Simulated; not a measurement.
AlAs: geometry relaxation (part 1 of 2)

System: AlAs (P6₃mc, 4 atoms in the cell).
Method: DFT PBEsol, scalar-relativistic, plane waves, PAW, no spin polarisation.

The structure derives from a Materials Project entry. It belongs to a series of runs on one base structure; here: relaxed at 35 GPa.

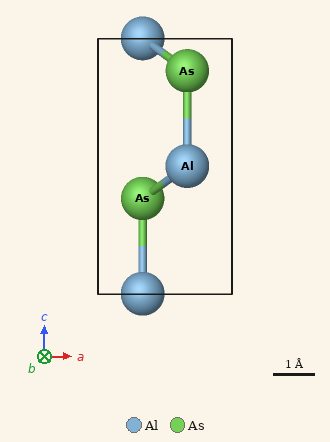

*The structure as given in the input (ball-and-stick view of the cell of the calculation, along the b axis).*

Near neighbours in the crystal (not all of them lie inside the picture): Al has 4 As at 2.32 Å; As has 4 Al at 2.32 Å.

The input:
```yaml
crystal:
  lattice:
    - [3.773006447, 0.0, 0.0]
    - [-1.8865032235, 3.2675194318, 0.0]
    - [0.0, 0.0, 6.2282765343]
  atoms:
    - { symbol: Al, position: [0.3333333333, 0.6666666667, 0.001473371] }
    - { symbol: Al, position: [0.6666666667, 0.3333333333, 0.501473371] }
    - { symbol: As, position: [0.3333333333, 0.6666666667, 0.374526629] }
    - { symbol: As, position: [0.6666666667, 0.3333333333, 0.874526629] }
basis:
  ecutwfc: 420
kpoints:
  mp_grid: { grid: [12, 12, 6] }
hamiltonian:
  xc: pbesol
scf:
  occupations: { method: fixed }
output:
  forces: true
  stress: true
  eigenvalues: true
  write_density: true
  write_potential: true
  elf: true
  volumetric_format: npy
relax:
  adjacent_minimum: "off"
  f_tol: 0.001
  max_steps: 60
  cell: { stress_tol: 0.02, p_target: 35.0 }
```

Machine: 1 thread of Arm Neoverse V1, 24 GiB of memory available, shared host.

Launched with:
```bash
dft run input.yaml --threads 1 --pin off --max-ram 3072MiB --backend cpu --events-out ev --progress --plain --runs-dir out
```

What the program printed:
```
Engine: dft, aarch64-unknown-linux-gnu
Pseudopotentials: kind: paw
Pseudopotential: Al, paw, valence charge 3, recommended cutoff 420 eV (normal), Al.paw
Pseudopotential: As, paw, valence charge 15, recommended cutoff 420 eV (normal), As.paw
Functional definition: PBEsol
  exchange = pbesol_x
  correlation = pbesol_c
Crystal: 4 atoms, lattice volume = 76.785 Å³
Basis set: ecut = 420 eV, 1521 PW (Γ), exchange–correlation on 54×54×90 points (8 copies of the dense FFT grid, shifted against one another)
Bands: 22, of which v1, the nominal top of the filled ones, is band 18 counted from 1 (17 counted from 0)
Symmetry: 12 space group operations
Space group: P63mc (ITA 186), of the structure as read, at distance tolerance 4.3e-5 Å
k-points: 76 of 864 (time reversal used)
Non-local potential: Al, projectors of the file, l = 0: 2, l = 1: 2, l = 2: 1
Non-local potential: As, projectors of the file, l = 0: 2, l = 1: 2, l = 2: 3, l = 3: 1
PAW form: soft (Blöchl's): semilocal exchange-correlation on the pseudo side does not see the compensation charge
PAW frozen core: Al, regenerated for the run's functional, and the local potential with it (the file was generated under x = pbe(κ = 0.804, μ = 0.2195149727645171), c = pbe(β = 0.06672455060314922))
PAW frozen core: As, regenerated for the run's functional, and the local potential with it (the file was generated under x = pbe(κ = 0.804, μ = 0.2195149727645171), c = pbe(β = 0.06672455060314922))
PAW one-centre angular grid: Al, 110 points (default); XC on 64 Gauss nodes
PAW one-centre angular grid: As, 590 points (default); XC on 64 Gauss nodes
Initial density: superposition of atomic densities (neutral atoms: chi_scale 0, normalization atom), corrected by the library's trained network
Initial wavefunctions: pseudopotential atomic-orbital guess
Functional: x = pbesol(κ = 0.804, μ = 0.12345679012345678), c = pbesol(β = 0.046)
SCF iter   1: F=—  HF=-10676.166662 eV  |F-HF|=—  |Δ(HF+E_count)|=         —  Δρ=2.21e-3  dr2=5.28e-3  ethr=1.77e-3  ⟨swp⟩=4.9  Hψ=6848  notcnv=0  defer=137
preconditioner: auto → Resta (q_TF=auto, 2.405 Å⁻¹)  ε∞=4.5  [insulator: Δε(μ)=1.499 eV  Ē_g=9.072 eV  n_scr=22 (ndim 8)  ℏωp=17.0 eV  f_vac=0.005  ε∞_Penn≈4.5]
SCF iter   2: F=—  HF=-10676.164639 eV  |F-HF|=—  |Δ(HF+E_count)|=   2.02e-3  Δρ=1.30e-3  dr2=1.72e-3  ethr=1.47e-5  ⟨swp⟩=2.6  Hψ=3663  notcnv=0  defer=150
SCF iter   3: F=—  HF=-10676.164448 eV  |F-HF|=—  |Δ(HF+E_count)|=   1.90e-4  Δρ=4.41e-4  dr2=2.38e-4  ethr=4.78e-6  ⟨swp⟩=2.0  Hψ=1826  notcnv=0  defer=150
SCF iter   4: F=—  HF=-10676.164443 eV  |F-HF|=—  |Δ(HF+E_count)|=   5.33e-6  Δρ=1.03e-4  dr2=7.16e-6  ethr=6.62e-7  ⟨swp⟩=2.0  Hψ=2428  notcnv=0  defer=148
SCF iter   5: F=—  HF=-10676.164418 eV  |F-HF|=—  |Δ(HF+E_count)|=   2.44e-5  Δρ=1.74e-5  dr2=3.30e-7  ethr=1.99e-8  ⟨swp⟩=2.0  Hψ=2909  notcnv=0
SCF iter   6: F=-10676.164418 eV  HF=-10676.164418 eV  |F-HF|=2.00e-8  |Δ(HF+E_count)|=   2.12e-7  Δρ=5.20e-6  dr2=2.05e-8  ethr=2.78e-10  ⟨swp⟩=10.0  Hψ=14290  notcnv=0
SCF 1 converged in 6 iterations: F = -10676.164418 eV  dr2 = 2.05e-8
  greatest PAW one-centre occupation: 0.999 electrons in one spin orbital (limit 2), on the As atom at site 2 (counted from 0), in its partial waves of l = 2
relax step   1: F+E_penalty+E_count = -10676.16441812 eV  Δ(F+E_penalty+E_count) = +0.000e0 eV  max|allowed force component| = 2.579e-4 eV/Å  Δτ_max = 0.0000 Å  P = +18.003 GPa  Ω = 76.785 Å³  (6 SCF iters, dr2 threshold 1.00e-7 eV, accepted)
Crystal: 4 atoms, lattice volume = 67.585 Å³
Basis set: ecut = 420 eV, 1305 PW (Γ), exchange–correlation on 54×54×90 points (8 copies of the dense FFT grid, shifted against one another)
Initial density: handed on by an earlier stage of this run
Initial wavefunctions: those handed on with the density
iter 1 solved again at ethr=1.32e-4 eV; its pass at ethr=3.10e-3 eV (dr2=4.73e-2 eV) is discarded
SCF iter   1: F=—  HF=-10674.567993 eV  |F-HF|=—  |Δ(HF+E_count)|=         —  Δρ=7.46e-3  dr2=4.71e-2  ethr=1.32e-4  ⟨swp⟩=1.0  Hψ=8296  notcnv=0  defer=107
preconditioner: auto → Resta (q_TF=auto, 2.456 Å⁻¹)  ε∞=4.5  [insulator: Δε(μ)=1.220 eV  Ē_g=9.684 eV  n_scr=22 (ndim 8)  ℏωp=18.1 eV  f_vac=0.000  ε∞_Penn≈4.5]
SCF iter   2: F=—  HF=-10674.552526 eV  |F-HF|=—  |Δ(HF+E_count)|=   1.55e-2  Δρ=4.38e-3  dr2=1.60e-2  ethr=1.31e-4  ⟨swp⟩=2.8  Hψ=2299  notcnv=0  defer=149
SCF iter   3: F=—  HF=-10674.548049 eV  |F-HF|=—  |Δ(HF+E_count)|=   4.48e-3  Δρ=9.10e-4  dr2=8.77e-4  ethr=4.46e-5  ⟨swp⟩=3.0  Hψ=3195  notcnv=0  defer=149
SCF iter   4: F=—  HF=-10674.547414 eV  |F-HF|=—  |Δ(HF+E_count)|=   6.35e-4  Δρ=4.57e-4  dr2=1.40e-4  ethr=2.44e-6  ⟨swp⟩=2.0  Hψ=3195  notcnv=0  defer=149
SCF iter   5: F=—  HF=-10674.547475 eV  |F-HF|=—  |Δ(HF+E_count)|=   6.16e-5  Δρ=6.63e-5  dr2=2.93e-6  ethr=3.88e-7  ⟨swp⟩=2.0  Hψ=2294  notcnv=0  defer=149
SCF iter   6: F=-10674.547477 eV  HF=-10674.547477 eV  |F-HF|=7.96e-8  |Δ(HF+E_count)|=   1.70e-6  Δρ=1.53e-5  dr2=1.28e-7  ethr=1.11e-9  ⟨swp⟩=11.5  Hψ=16081  notcnv=0
SCF 2 converged in 6 iterations: F = -10674.547477 eV  dr2 = 1.28e-7
  greatest PAW one-centre occupation: 0.999 electrons in one spin orbital (limit 2), on the As atom at site 3 (counted from 0), in its partial waves of l = 2
relax step   2: F+E_penalty+E_count = -10674.54747706 eV  Δ(F+E_penalty+E_count) = +1.617e0 eV  max|allowed force component| = 3.376e-2 eV/Å  Δτ_max = 0.0036 Å  P = +40.459 GPa  Ω = 67.585 Å³  energy of the carried Pulay correction = +2.397e-3 eV  (6 SCF iters, dr2 threshold 4.00e-7 eV, accepted)
Crystal: 4 atoms, lattice volume = 69.606 Å³
Basis set: ecut = 420 eV, 1341 PW (Γ), exchange–correlation on 54×54×90 points (8 copies of the dense FFT grid, shifted against one another)
iter 1 solved again at ethr=8.02e-6 eV; its pass at ethr=3.10e-3 eV (dr2=2.89e-3 eV) is discarded
SCF iter   1: F=—  HF=-10675.019614 eV  |F-HF|=—  |Δ(HF+E_count)|=         —  Δρ=1.83e-3  dr2=2.86e-3  ethr=8.02e-6  ⟨swp⟩=2.0  Hψ=8206  notcnv=0  defer=142
preconditioner: auto → Resta (q_TF=auto, 2.444 Å⁻¹)  ε∞=4.5  [insulator: Δε(μ)=1.191 eV  Ē_g=9.499 eV  n_scr=22 (ndim 8)  ℏωp=17.8 eV  f_vac=0.001  ε∞_Penn≈4.5]
SCF iter   2: F=—  HF=-10675.018746 eV  |F-HF|=—  |Δ(HF+E_count)|=   8.68e-4  Δρ=1.08e-3  dr2=1.00e-3  ethr=7.95e-6  ⟨swp⟩=1.7  Hψ=1762  notcnv=0  defer=136
SCF iter   3: F=—  HF=-10675.018515 eV  |F-HF|=—  |Δ(HF+E_count)|=   2.31e-4  Δρ=2.24e-4  dr2=5.06e-5  ethr=2.79e-6  ⟨swp⟩=3.0  Hψ=3195  notcnv=0  defer=149
SCF iter   4: F=—  HF=-10675.018467 eV  |F-HF|=—  |Δ(HF+E_count)|=   4.83e-5  Δρ=1.20e-4  dr2=9.55e-6  ethr=1.41e-7  ⟨swp⟩=2.0  Hψ=3040  notcnv=0  defer=3
SCF iter   5: F=-10675.018473 eV  HF=-10675.018473 eV  |F-HF|=1.15e-7  |Δ(HF+E_count)|=   6.23e-6  Δρ=1.88e-5  dr2=2.18e-7  ethr=1.11e-9  ⟨swp⟩=9.6  Hψ=12926  notcnv=0
SCF 3 converged in 5 iterations: F = -10675.018473 eV  dr2 = 2.18e-7
relax step   3: F+E_penalty+E_count = -10675.01847309 eV  Δ(F+E_penalty+E_count) = -4.710e-1 eV  max|allowed force component| = 1.651e-2 eV/Å  Δτ_max = 0.0009 Å  P = +34.398 GPa  Ω = 69.606 Å³  energy of the carried Pulay correction = +1.844e-3 eV  (5 SCF iters, dr2 threshold 4.00e-7 eV, accepted)
Crystal: 4 atoms, lattice volume = 69.390 Å³
Basis set: ecut = 420 eV, 1317 PW (Γ), exchange–correlation on 54×54×90 points (8 copies of the dense FFT grid, shifted against one another)
iter 1 solved again at ethr=1.77e-7 eV; its pass at ethr=3.10e-3 eV (dr2=6.36e-5 eV) is discarded
SCF iter   1: F=—  HF=-10674.971726 eV  |F-HF|=—  |Δ(HF+E_count)|=         —  Δρ=3.08e-4  dr2=7.04e-5  ethr=1.77e-7  ⟨swp⟩=2.0  Hψ=7910  notcnv=0  defer=149
preconditioner: auto → Resta (q_TF=auto, 2.446 Å⁻¹)  ε∞=4.5  [insulator: Δε(μ)=1.172 eV  Ē_g=9.523 eV  n_scr=22 (ndim 8)  ℏωp=17.8 eV  f_vac=0.000  ε∞_Penn≈4.5]
SCF iter   2: F=—  HF=-10674.971693 eV  |F-HF|=—  |Δ(HF+E_count)|=   3.30e-5  Δρ=1.84e-4  dr2=2.62e-5  ethr=1.77e-7  ⟨swp⟩=1.0  Hψ=1672  notcnv=0  defer=149
SCF iter   3: F=—  HF=-10674.971687 eV  |F-HF|=—  |Δ(HF+E_count)|=   6.56e-6  Δρ=2.75e-5  dr2=5.79e-7  ethr=7.29e-8  ⟨swp⟩=2.8  Hψ=3030  notcnv=0  defer=149
SCF iter   4: F=-10674.971686 eV  HF=-10674.971686 eV  |F-HF|=4.82e-8  |Δ(HF+E_count)|=   6.63e-7  Δρ=1.50e-5  dr2=1.19e-7  ethr=1.11e-9  ⟨swp⟩=11.6  Hψ=15476  notcnv=0
SCF 4 converged in 4 iterations: F = -10674.971686 eV  dr2 = 1.19e-7
relax step   4: F+E_penalty+E_count = -10674.97168606 eV  Δ(F+E_penalty+E_count) = +4.679e-2 eV  max|allowed force component| = 1.059e-2 eV/Å  Δτ_max = 0.0030 Å  P = +34.990 GPa  Ω = 69.390 Å³  energy of the carried Pulay correction = +1.903e-3 eV  (4 SCF iters, dr2 threshold 4.00e-7 eV, accepted)
Crystal: 4 atoms, lattice volume = 69.389 Å³
iter 1 solved again at ethr=8.33e-9 eV; its pass at ethr=3.10e-3 eV (dr2=3.00e-6 eV) is discarded
SCF iter   1: F=—  HF=-10674.971569 eV  |F-HF|=—  |Δ(HF+E_count)|=         —  Δρ=7.97e-5  dr2=3.69e-6  ethr=8.33e-9  ⟨swp⟩=2.0  Hψ=7789  notcnv=0  defer=60
preconditioner: auto → Resta (q_TF=auto, 2.446 Å⁻¹)  ε∞=4.5  [insulator: Δε(μ)=1.178 eV  Ē_g=9.522 eV  n_scr=22 (ndim 8)  ℏωp=17.8 eV  f_vac=0.000  ε∞_Penn≈4.5]
SCF iter   2: F=—  HF=-10674.971551 eV  |F-HF|=—  |Δ(HF+E_count)|=   1.79e-5  Δρ=4.69e-5  dr2=1.39e-6  ethr=8.33e-9  ⟨swp⟩=1.0  Hψ=1672  notcnv=0  defer=60
SCF iter   3: F=-10674.971550 eV  HF=-10674.971550 eV  |F-HF|=1.87e-9  |Δ(HF+E_count)|=   2.89e-7  Δρ=3.93e-6  dr2=6.54e-9  ethr=1.95e-11  ⟨swp⟩=8.7  Hψ=12548  notcnv=0
SCF 5 converged in 3 iterations: F = -10674.971550 eV  dr2 = 6.54e-9
relax step   5: F+E_penalty+E_count = -10674.97155039 eV  Δ(F+E_penalty+E_count) = +1.357e-4 eV  max|allowed force component| = 1.328e-3 eV/Å  Δτ_max = 0.0010 Å  P = +34.999 GPa  Ω = 69.389 Å³  energy of the carried Pulay correction = +1.903e-3 eV  (3 SCF iters, dr2 threshold 7.00e-9 eV, accepted)
iter 1 solved again at ethr=1.49e-10 eV; its pass at ethr=3.10e-3 eV (dr2=5.35e-8 eV) is discarded
SCF iter   1: F=—  HF=-10674.971503 eV  |F-HF|=—  |Δ(HF+E_count)|=         —  Δρ=8.17e-6  dr2=7.10e-8  ethr=1.49e-10  ⟨swp⟩=2.0  Hψ=7752  notcnv=0  defer=1
preconditioner: auto → Resta (q_TF=auto, 2.446 Å⁻¹)  ε∞=4.5  [insulator: Δε(μ)=1.179 eV  Ē_g=9.522 eV  n_scr=22 (ndim 8)  ℏωp=17.8 eV  f_vac=0.000  ε∞_Penn≈4.5]
SCF iter   2: F=—  HF=-10674.971486 eV  |F-HF|=—  |Δ(HF+E_count)|=   1.75e-5  Δρ=4.82e-6  dr2=2.50e-8  ethr=1.49e-10  ⟨swp⟩=2.0  Hψ=2280  notcnv=0  defer=1
SCF iter   3: F=—  HF=-10674.971486 eV  |F-HF|=—  |Δ(HF+E_count)|=   7.46e-9  Δρ=7.39e-7  dr2=4.39e-10  ethr=6.95e-11  ⟨swp⟩=2.0  Hψ=2275  notcnv=0  defer=1
SCF iter   4: F=-10674.971486 eV  HF=-10674.971486 eV  |F-HF|=5.82e-11  |Δ(HF+E_count)|=  7.46e-11  Δρ=3.07e-7  dr2=7.52e-11  ethr=1.00e-12  ⟨swp⟩=6.8  Hψ=8866  notcnv=0
SCF 6 converged in 4 iterations: F = -10674.971486 eV  dr2 = 7.52e-11
relax step   6: F+E_penalty+E_count = -10674.97148564 eV  Δ(F+E_penalty+E_count) = +6.474e-5 eV  max|allowed force component| = 4.204e-5 eV/Å  Δτ_max = 0.0000 Å  P = +35.000 GPa  Ω = 69.389 Å³  energy of the carried Pulay correction = +1.903e-3 eV  (4 SCF iters, dr2 threshold 1.10e-10 eV, accepted)
Basis set: ecut = 420 eV, 1317 PW (Γ), exchange–correlation on 50×50×90 points (8 copies of the dense FFT grid, shifted against one another)
Initial wavefunctions: pseudopotential atomic-orbital guess (no wavefunctions were taken with the density)
iter 1 solved again at ethr=1.05e-7 eV; its pass at ethr=3.10e-3 eV (dr2=3.77e-5 eV) is discarded
SCF iter   1: F=—  HF=-10674.970336 eV  |F-HF|=—  |Δ(HF+E_count)|=         —  Δρ=5.40e-5  dr2=3.80e-7  ethr=1.05e-7  ⟨swp⟩=2.9  Hψ=11438  notcnv=0  defer=150
preconditioner: auto → Resta (q_TF=auto, 2.446 Å⁻¹)  ε∞=4.5  [insulator: Δε(μ)=1.179 eV  Ē_g=9.523 eV  n_scr=22 (ndim 8)  ℏωp=17.8 eV  f_vac=0.000  ε∞_Penn≈4.5]
SCF iter   2: F=—  HF=-10674.970371 eV  |F-HF|=—  |Δ(HF+E_count)|=   3.53e-5  Δρ=3.45e-5  dr2=2.87e-7  ethr=1.06e-9  ⟨swp⟩=2.0  Hψ=3040  notcnv=0  defer=119
SCF iter   3: F=—  HF=-10674.970372 eV  |F-HF|=—  |Δ(HF+E_count)|=   2.05e-7  Δρ=1.35e-5  dr2=4.26e-8  ethr=7.98e-10  ⟨swp⟩=2.0  Hψ=2280  notcnv=0  defer=119
SCF iter   4: F=—  HF=-10674.970372 eV  |F-HF|=—  |Δ(HF+E_count)|=   1.23e-8  Δρ=1.34e-6  dr2=5.59e-10  ethr=1.18e-10  ⟨swp⟩=2.6  Hψ=3124  notcnv=0  defer=119
SCF iter   5: F=-10674.970372 eV  HF=-10674.970372 eV  |F-HF|=1.82e-12  |Δ(HF+E_count)|=  5.09e-11  Δρ=7.21e-8  dr2=2.42e-12  ethr=1.00e-12  ⟨swp⟩=7.9  Hψ=10711  notcnv=0
SCF 7 converged in 5 iterations: F = -10674.970372 eV  dr2 = 2.42e-12
relax step   7: F+E_penalty+E_count = -10674.97037166 eV  Δ(F+E_penalty+E_count) = +1.114e-3 eV  max|allowed force component| = 8.079e-5 eV/Å  Δτ_max = 0.0000 Å  P = +34.969 GPa  Ω = 69.389 Å³  stress off target by 3.15e-2 GPa  SCF on the basis re-selected at this cell (its energy is not comparable with the rows above)  (5 SCF iters)
basis re-selected at this cell: Δ(F+E_penalty+E_count) = +1.114e-3 eV, ΔP = -0.031 GPa vs the last step (what re-selecting the basis moved, of the pressure what is left beyond the Pulay correction that the steps carried, after the strain that the cell walked since its last selection, with what the two solves' SCF thresholds leave and, on support functions, any second-order correction that the steps lacked; it is no measure of the basis error at this ecutwfc). The dense FFT grid was sized anew with the basis: this SCF ran on 25×25×45 points, the steps before it on 27×27×45, so part of this shift can come from that change (see relax.cell in the input reference). This SCF's stress stands 3.15e-2 GPa from its target on what of the cell is left free (relax.cell.stress_tol is 2.00e-2 GPa) and its largest allowed force component is 8.08e-5 eV/Å (relax.f_tol is 1.00e-3 eV/Å): not within both, so this SCF does not close the relaxation
Crystal: 4 atoms, lattice volume = 69.378 Å³
iter 1 solved again at ethr=2.59e-10 eV; its pass at ethr=3.10e-3 eV (dr2=9.32e-8 eV) is discarded
SCF iter   1: F=—  HF=-10674.967949 eV  |F-HF|=—  |Δ(HF+E_count)|=         —  Δρ=9.89e-6  dr2=8.51e-8  ethr=2.59e-10  ⟨swp⟩=2.0  Hψ=7752  notcnv=0
preconditioner: auto → Resta (q_TF=auto, 2.446 Å⁻¹)  ε∞=4.5  [insulator: Δε(μ)=1.178 eV  Ē_g=9.523 eV  n_scr=22 (ndim 8)  ℏωp=17.8 eV  f_vac=0.000  ε∞_Penn≈4.5]
SCF iter   2: F=—  HF=-10674.967984 eV  |F-HF|=—  |Δ(HF+E_count)|=   3.51e-5  Δρ=5.86e-6  dr2=2.97e-8  ethr=2.36e-10  ⟨swp⟩=2.0  Hψ=2280  notcnv=0
SCF iter   3: F=-10674.967984 eV  HF=-10674.967984 eV  |F-HF|=8.59e-10  |Δ(HF+E_count)|=   7.40e-9  Δρ=1.25e-6  dr2=1.47e-9  ethr=6.87e-12  ⟨swp⟩=6.0  Hψ=11199  notcnv=0
SCF 8 converged in 3 iterations: F = -10674.967984 eV  dr2 = 1.47e-9
relax step   8: F+E_penalty+E_count = -10674.96798384 eV  Δ(F+E_penalty+E_count) = +2.388e-3 eV  max|allowed force component| = 9.417e-6 eV/Å  Δτ_max = 0.0000 Å  P = +35.000 GPa  Ω = 69.378 Å³  energy of the carried Pulay correction = +3.007e-6 eV  (3 SCF iters, dr2 threshold 2.47e-9 eV, accepted)
iter 1 solved again at ethr=1.22e-7 eV; its pass at ethr=3.10e-3 eV (dr2=4.38e-5 eV) is discarded
SCF iter   1: F=—  HF=-10674.967945 eV  |F-HF|=—  |Δ(HF+E_count)|=         —  Δρ=1.93e-6  dr2=2.84e-9  ethr=1.22e-7  ⟨swp⟩=2.5  Hψ=11044  notcnv=0  defer=149
eigensolver tolerance schedule: the retry pair's looser diagonalisation over-reported the residual by 15427.81 of it (diagonalisation noise at 1.54 of the residual, at the tolerance the schedule requests for it); recorded, not acted on — ethr = c·dr2/N_el stays at c = 1.0e-1
SCF iter   2: F=—  HF=-10674.967980 eV  |F-HF|=—  |Δ(HF+E_count)|=   3.49e-5  Δρ=8.19e-7  dr2=5.29e-10  ethr=7.89e-12  ⟨swp⟩=3.0  Hψ=3440  notcnv=0  defer=119
SCF iter   3: F=—  HF=-10674.967980 eV  |F-HF|=—  |Δ(HF+E_count)|=  1.06e-10  Δρ=4.50e-7  dr2=1.76e-10  ethr=1.47e-12  ⟨swp⟩=1.0  Hψ=1686  notcnv=0  defer=119
SCF iter   4: F=—  HF=-10674.967980 eV  |F-HF|=—  |Δ(HF+E_count)|=  8.37e-11  Δρ=8.49e-8  dr2=7.22e-12  ethr=1.00e-12  ⟨swp⟩=2.1  Hψ=3047  notcnv=0  defer=119
SCF iter   5: F=-10674.967980 eV  HF=-10674.967980 eV  |F-HF|=1.82e-12  |Δ(HF+E_count)|=  1.82e-12  Δρ=5.32e-8  dr2=1.43e-12  ethr=1.00e-12  ⟨swp⟩=8.3  Hψ=9437  notcnv=0
SCF 9 converged in 5 iterations: F = -10674.967980 eV  dr2 = 1.43e-12
relax step   9: F+E_penalty+E_count = -10674.96797950 eV  Δ(F+E_penalty+E_count) = +4.342e-6 eV  max|allowed force component| = 1.041e-5 eV/Å  Δτ_max = 0.0000 Å  P = +35.000 GPa  Ω = 69.378 Å³  stress off target by 2.90e-4 GPa  SCF on the basis re-selected at this cell (its energy is not comparable with the rows above)  (5 SCF iters)
```

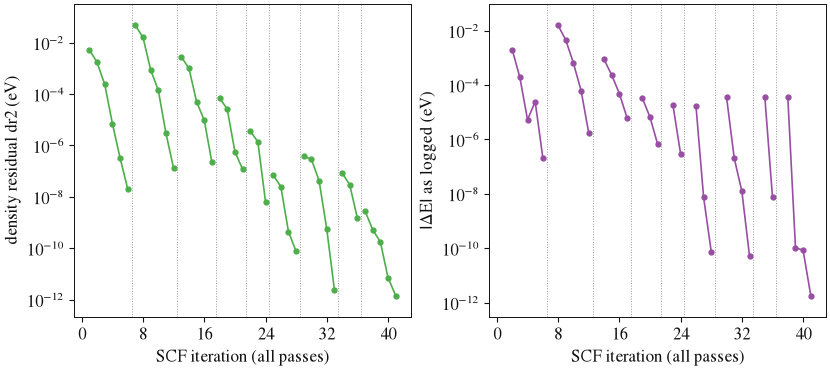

*Convergence of the self-consistent field: density residual dr2 and size of the energy change against the SCF iteration. The dotted lines part the SCF passes of the relaxation: geometry steps, rejected trials and re-solves on a re-selected basis.*

The 9 passes take 3 to 6 iterations each, 41 in all.

The PBEsol cell relaxation behind this (4 atoms in its input) needed 2.1 min of wall time on one thread of Arm Neoverse V1. The machine was shared, and the program was a development build.
